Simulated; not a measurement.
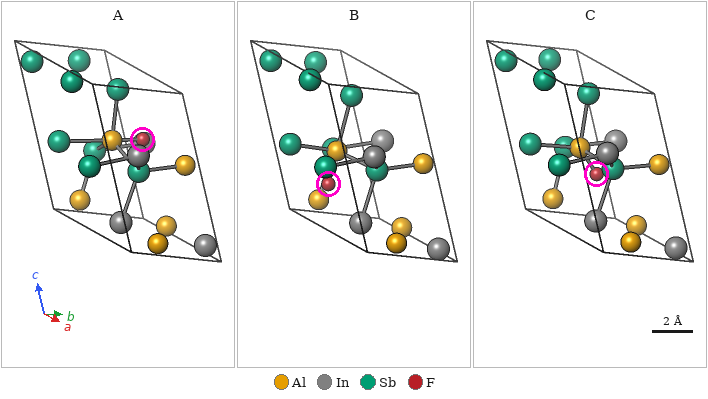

3 geometries from a converged minimum-energy path of a defect cell of composition Al4In4Sb8F (cell charge −1) (17 atoms in the cell), shuffled. A ball-and-stick model of the simulation cell (origin moved), seen slightly off an axis. The moving atom is ringed, with any periodic copies. Bonds to atoms that aren't drawn are left out.

Level of theory: DFT PBEsol, scalar-relativistic, plane waves, PAW. Run with plane-wave cutoff 420 eV; k-point mesh 3 × 3 × 3; Gaussian smearing 0.02 eV; 5 movable images; climbing image.

**One of them is the converged climbing image. Which?**

C. In order along the path, whose images run from 0 to 6: B (image 1, +0.07 eV), C (image 3, +0.86 eV), A (image 5, +0.14 eV). The F atom travels furthest, 3.99 Å from end to end, roughly along [1 1 1], on a path that bends up to 0.85 Å away from the straight line. At the highest image its nearest neighbour (Al) is 1.79 Å away, against 1.94 Å at the start, and the surrounding atoms stand up to 0.43 Å off the mean of their end positions.

Limits of the set-up: the cell is charged, on a uniform background, and energies carry no finite-size correction.

Run time: the PBEsol path search behind this (17 atoms in its input) needed 28 min (wall time) on 4 threads of AMD EPYC 9R45 (Zen 5), with a peak memory of 4.8 GiB. The command was `dft run input.yaml --threads 4 --pin off --max-ram 10240MiB --backend cpu --events-out ev --progress --plain --runs-dir out`. The host was shared, and the program was a development build.
